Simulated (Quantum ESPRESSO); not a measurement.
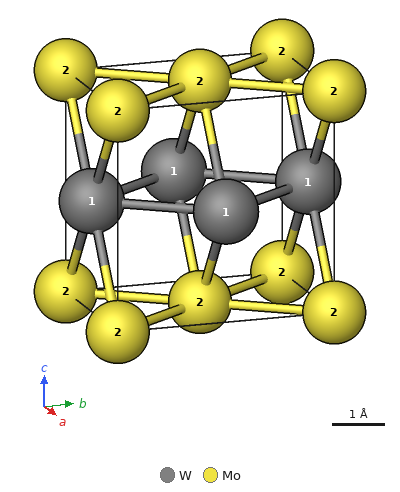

The input geometry (ball-and-stick view of the cell 2 times as large as that of the calculation, set on its symmetry axes, seen slightly off an axis; atoms are numbered from 1 in the order of the input). An atom can appear more than once, as a periodic image.

## Single-point calculation of MoW

The run: single-point calculation of MoW (2 atoms in the cell). Method and program: Kohn-Sham DFT of a periodic cell, PBEsol, GBRV 1.5 PBEsol, no spin polarisation (Quantum ESPRESSO 7.5).

The structure derives from a Materials Project entry. The volume is scaled by 0.96.

## What the program printed
```
This program is part of the open-source Quantum ESPRESSO suite
     for quantum simulation of materials; please cite
         "P. Giannozzi et al., J. Phys.:Condens. Matter 21 395502 (2009);
         "P. Giannozzi et al., J. Phys.:Condens. Matter 29 465901 (2017);
         "P. Giannozzi et al., J. Chem. Phys. 152 154105 (2020);
          URL
     in publications or presentations arising from this work. More details at

     Message from routine setup:
     using ibrav=0 with symmetry is DISCOURAGED, use correct ibrav instead

     K-points division:     npool     =       2
     Subspace diagonalization in iterative solution of the eigenvalue problem:
     a serial algorithm will be used

     G-vector sticks info
     --------------------
     sticks:   dense  smooth     PW     G-vecs:    dense   smooth      PW
     Sum         875     437    139                32831    11583    2157

     Using Slab Decomposition

     bravais-lattice index     =            0
     lattice parameter (alat)  =       5.1006  a.u.
     unit-cell volume          =     205.1237 (a.u.)^3
     number of atoms/cell      =            2
     number of atomic types    =            2
     number of electrons       =        28.00
     number of Kohn-Sham states=           21
     kinetic-energy cutoff     =      56.0000  Ry
     charge density cutoff     =     448.0000  Ry
     scf convergence threshold =      4.0E-10
     mixing beta               =       0.5000
     number of iterations used =            8  plain     mixing
     Exchange-correlation= SLA  PW   PSX  PSC
                           (   1   4  10   8   0   0   0)

     celldm(1)=   5.100594  celldm(2)=   0.000000  celldm(3)=   0.000000
     celldm(4)=   0.000000  celldm(5)=   0.000000  celldm(6)=   0.000000

     crystal axes: (cart. coord. in units of alat)
               a(1) = (   0.577203  -0.816601   0.000000 )
               a(2) = (   0.577203   0.816601   0.000000 )
               a(3) = (   0.000000   0.000000   1.639779 )

     reciprocal axes: (cart. coord. in units 2 pi/alat)
               b(1) = (  0.866247 -0.612294  0.000000 )
               b(2) = (  0.866247  0.612294 -0.000000 )
               b(3) = ( -0.000000  0.000000  0.609838 )

     PseudoPot. # 1 for W  read from file:
     w_pbesol_v1.2.uspp.F.UPF
     Pseudo is Ultrasoft + core correction, Zval = 14.0
     Generated by new atomic code, or converted to UPF format
     Using radial grid of  923 points,  8 beta functions with:
                l(1) =   0
                l(2) =   0
                l(3) =   0
                l(4) =   1
                l(5) =   1
                l(6) =   2
                l(7) =   2
                l(8) =   3
     Q(r) pseudized with  6 coefficients,  rinner =    1.350   1.350   1.350
                                                       1.350   1.350   1.350
                                                       1.350

     PseudoPot. # 2 for Mo read from file:
     mo_pbesol_v1.uspp.F.UPF
     Pseudo is Ultrasoft + core correction, Zval = 14.0
     Generated by new atomic code, or converted to UPF format
     Using radial grid of  889 points,  6 beta functions with:
                l(1) =   0
                l(2) =   0
                l(3) =   1
                l(4) =   1
                l(5) =   2
                l(6) =   2
     Q(r) pseudized with  6 coefficients,  rinner =    1.000   1.000   1.000
                                                       1.000   1.000

     atomic species   valence    mass     pseudopotential
     W                14.00   183.84000     W ( 1.00)
     Mo               14.00    95.95000     Mo( 1.00)

      8 Sym. Ops., with inversion, found

   Cartesian axes

     site n.     atom                  positions (alat units)
         1        W      tau(   1) = (   0.5772027   0.0000000   0.8198894  )
         2        Mo     tau(   2) = (   0.0000000   0.0000000   0.0000000  )

     number of k points=   124  Fermi-Dirac smearing, width (Ry)=  0.0037

     Number of k-points >= 100: set verbosity='high' to print them.

     Dense  grid:    32831 G-vectors     FFT dimensions: (  36,  36,  60)

     Smooth grid:    11583 G-vectors     FFT dimensions: (  25,  25,  40)

     Initial potential from superposition of free atoms

     starting charge      27.8987, renormalised to      28.0000

     negative rho (up, down):  6.205E-02 0.000E+00
     Starting wfcs are   26 randomized atomic wfcs

     Self-consistent Calculation

     iteration #  1     ecut=    56.00 Ry     beta= 0.50
     Davidson diagonalization with overlap
     ethr =  1.00E-02,  avg # of iterations =  2.5

     Threshold (ethr) on eigenvalues was too large:
     Diagonalizing with lowered threshold

     Davidson diagonalization with overlap
     ethr =  3.94E-04,  avg # of iterations =  1.7

     negative rho (up, down):  6.369E-02 0.000E+00

     total energy              =    -298.36194783 Ry
     estimated scf accuracy    <       0.11606811 Ry

     iteration #  2     ecut=    56.00 Ry     beta= 0.50
     Davidson diagonalization with overlap
     ethr =  4.15E-04,  avg # of iterations =  2.1

     negative rho (up, down):  6.462E-02 0.000E+00

     total energy              =    -298.34718547 Ry
     estimated scf accuracy    <       0.16542710 Ry

     iteration #  3     ecut=    56.00 Ry     beta= 0.50
     Davidson diagonalization with overlap
     ethr =  4.15E-04,  avg # of iterations =  1.9

     negative rho (up, down):  6.579E-02 0.000E+00

     total energy              =    -298.37741454 Ry
     estimated scf accuracy    <       0.08111118 Ry

     iteration #  4     ecut=    56.00 Ry     beta= 0.50
     Davidson diagonalization with overlap
     ethr =  2.90E-04,  avg # of iterations =  1.0

     negative rho (up, down):  6.679E-02 0.000E+00

     total energy              =    -298.38608006 Ry
     estimated scf accuracy    <       0.00045432 Ry

     iteration #  5     ecut=    56.00 Ry     beta= 0.50
     Davidson diagonalization with overlap
     ethr =  1.62E-06,  avg # of iterations =  3.6

     negative rho (up, down):  6.675E-02 0.000E+00

     total energy              =    -298.38613273 Ry
     estimated scf accuracy    <       0.00003129 Ry

     iteration #  6     ecut=    56.00 Ry     beta= 0.50
     Davidson diagonalization with overlap
     ethr =  1.12E-07,  avg # of iterations =  2.0

     negative rho (up, down):  6.671E-02 0.000E+00

     total energy              =    -298.38613973 Ry
     estimated scf accuracy    <       0.00000043 Ry

     iteration #  7     ecut=    56.00 Ry     beta= 0.50
     Davidson diagonalization with overlap
     ethr =  1.54E-09,  avg # of iterations =  4.5

     negative rho (up, down):  6.664E-02 0.000E+00

     total energy              =    -298.38613990 Ry
     estimated scf accuracy    <       0.00000007 Ry

     iteration #  8     ecut=    56.00 Ry     beta= 0.50
     Davidson diagonalization with overlap
     ethr =  2.33E-10,  avg # of iterations =  2.0

     negative rho (up, down):  6.664E-02 0.000E+00

     total energy              =    -298.38613991 Ry
     estimated scf accuracy    <          4.1E-09 Ry

     iteration #  9     ecut=    56.00 Ry     beta= 0.50
     Davidson diagonalization with overlap
     ethr =  1.46E-11,  avg # of iterations =  3.8

     negative rho (up, down):  6.664E-02 0.000E+00

     End of self-consistent calculation

     Number of k-points >= 100: set verbosity='high' to print the bands.

     the Fermi energy is    22.8203 ev

!    total energy              =    -298.38613991 Ry
     estimated scf accuracy    <          3.3E-10 Ry
     smearing contrib. (-TS)   =      -0.00081431 Ry
     internal energy E=F+TS    =    -298.38532560 Ry

     The total energy is F=E-TS. E is the sum of the following terms:
     one-electron contribution =     -28.42362463 Ry
     hartree contribution      =      32.27685627 Ry
     xc contribution           =     -60.34557639 Ry
     ewald contribution        =    -241.89298085 Ry

     convergence has been achieved in   9 iterations

     negative rho (up, down):  6.664E-02 0.000E+00

     Forces acting on atoms (cartesian axes, Ry/au):

     atom    1 type  1   force =     0.00000000    0.00000000    0.00000000
     atom    2 type  2   force =     0.00000000    0.00000000    0.00000000

     Total force =     0.000000     Total SCF correction =     0.000000

     Computing stress (Cartesian axis) and pressure

     negative rho (up, down):  6.664E-02 0.000E+00
          total   stress  (Ry/bohr**3)                   (kbar)     P=       65.99
   0.00051411   0.00000000   0.00000000           75.63        0.00        0.00
  -0.00000000   0.00045449   0.00000000           -0.00       66.86        0.00
   0.00000000   0.00000000   0.00037716            0.00        0.00       55.48

=------------------------------------------------------------------------------=
   JOB DONE.
=------------------------------------------------------------------------------=
```

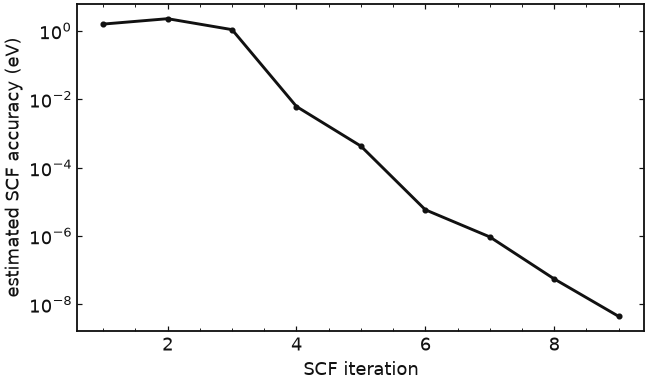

Convergence of the self-consistent field: estimated SCF accuracy against the iteration. The field takes 9 iterations in all.

This output came from the following input.

## Input file
```
&CONTROL
  calculation = 'scf'
  prefix = 'pwscf'
  outdir = './tmp'
  pseudo_dir = './pseudo'
  tprnfor = .true.
  tstress = .true.
  disk_io = 'nowf'
/
&SYSTEM
  ibrav = 0
  nat = 2
  ntyp = 2
  ecutwfc = 56
  ecutrho = 448
  nbnd = 21
  occupations = 'smearing'
  smearing = 'fd'
  degauss = 0.00367493
/
&ELECTRONS
  conv_thr = 4d-10
  electron_maxstep = 120
  mixing_beta = 0.5
/
ATOMIC_SPECIES
W    183.8400 w_pbesol_v1.2.uspp.F.UPF
Mo    95.9500 mo_pbesol_v1.uspp.F.UPF
CELL_PARAMETERS angstrom
   1.5579384254   -2.2041024533    0.0000000000
   1.5579384254    2.2041024533    0.0000000000
   0.0000000000    0.0000000000    4.4259569576
ATOMIC_POSITIONS crystal
W      0.5000000000    0.5000000000    0.5000000000
Mo     0.0000000000    0.0000000000    0.0000000000
K_POINTS automatic
10 10 6 0 0 0
```

Run as:
```bash
OMP_NUM_THREADS=1 mpirun -n 2 pw.x -nk 2 -in pw.in > pw.out
```

## Summary

| quantity | value |
| --- | --- |
| outcome | converged |
| space group (tolerance 0.01 Å) | Cmmm (65) |
| electrons treated | 28 |
| free energy | −4059.7503 eV |
| Fermi energy | 22.820 eV |
| gap on the k-point mesh | none (metallic) |
| pressure | 6.60 GPa |
| largest force (length of the vector) | under 0.001 eV/Å |
| hardware | 2 threads of Arm Neoverse V2, 24 GiB of memory available, shared host |
| wall time | 27 s (CPU time 54 s) |
| peak memory | 0.38 GiB |

Notes on the run: negative rho. Spin–orbit coupling is left out, which matters for W. The cell is under a pressure of 6.6 GPa at this level, so it is not at its equilibrium volume.
